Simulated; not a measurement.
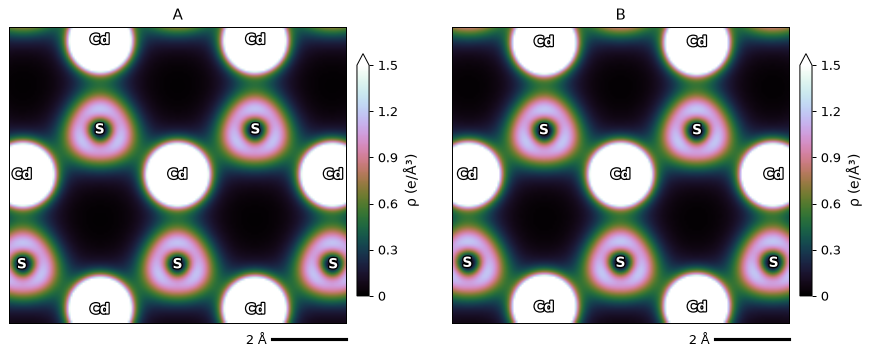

CdS. The valence charge density (pseudo) of two cells that differ in size and shape, on the (001) plane of each (indices in the axes of the calculation cell), at one length scale and on one colour scale: A has 44.9 Å³ an atom and B 40.8.

These are results of DFT PBE, scalar-relativistic, plane waves, PAW, not measurements.

The density is the valence pseudo-density of a PAW calculation; it isn't the true density close to the nuclei.

The larger cell:

```
Cd S
1.0
     4.21826    0.00000    0.00000
    -2.10913    3.65312    0.00000
     0.00000    0.00000    5.83279
Cd S
1 1
Direct
  0.00000 0.00000 0.43235
  0.66667 0.33333 0.44465
```

The smaller cell: a = 4.149 Å, b = 4.149 Å, c = 5.478 Å, α = 90.00°, β = 90.00°, γ = 120.00°.

> What changes from the larger cell to the smaller?

From the larger cell to the smaller, the shortest Cd–S contact goes from 2.44 to 2.40 Å, and the density at its midpoint from 0.5 to 0.53 e/Å³; the pressure goes from 0.6 to 2.4 GPa.

Timing: of two timed runs behind this (PBE single point; inputs of 2 atoms), the shorter took 20 s of wall time and the longer 21 s, on one thread (processor not recorded). Launch command: `dft run input.yaml --threads 1 --pin off --max-ram 1331MiB --backend cpu --events-out ev --progress --plain --runs-dir out`. The program was a development build.
